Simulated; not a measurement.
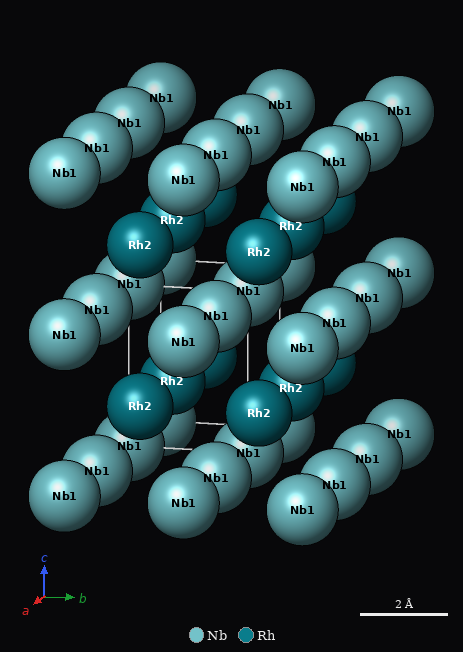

Reference structure: a symmetric starting cell of NbRh. Style: spheres-only. Shown: the cell of the calculation, repeated 3 × 2 × 2 with one cell outlined, slightly off an axis.

Computed with DFT PBE, scalar-relativistic, plane waves, PAW. Settings: plane-wave cutoff 420 eV; k-point mesh 14 × 14 × 12; occupations gaussian; smearing width 0.1 eV; no spin polarisation.

Change: The cell is strained by +9.0 % along c and none across it (volume +9.1 %), the atoms keeping their fractional coordinates. No relaxation follows. The starting cell wasn't computed here and needn't be at equilibrium, so the pressure needn't be due to the change alone.

Input file:
```yaml
crystal:
  lattice:
    - [2.8425684, 0.0, 0.0]
    - [0.0, 2.8425684, 0.0]
    - [0.0, 0.0, 4.1525718]
  atoms:
    - { symbol: Nb, position: [0.0, 0.0, 0.0] }
    - { symbol: Rh, position: [0.5, 0.5, 0.5] }
basis:
  ecutwfc: 420
kpoints:
  mp_grid: { grid: [14, 14, 12] }
hamiltonian:
  xc: pbe
scf:
  occupations: { method: gaussian, width: 0.1 }
output:
  forces: true
  stress: true
  eigenvalues: true
  populations: true
```

Launched with:
```bash
dft run input.yaml --threads 1 --pin off --max-ram 1331MiB --backend cpu --events-out ev --progress --plain --runs-dir out
```

Q: Predict the response.

A: Near-neighbour distances before and after: Nb–Rh 2.769 → 2.890 Å. The space group stays P4/mmm (No. 123). The pressure is −10.9 GPa (not all of it need come from the change, since the unchanged cell can be under pressure at this level too). The principal stresses (compression positive) are −19.9 GPa along c and −6.4 GPa across it. All forces vanish by symmetry.

Drawn alike, the variant:

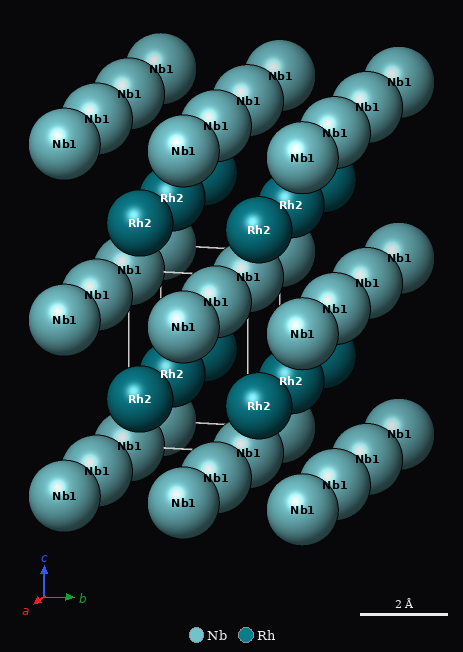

Time and hardware: the PBE single point behind this (2 atoms in its input) took 10 s of wall time on one thread (processor not recorded). The program was a development build.
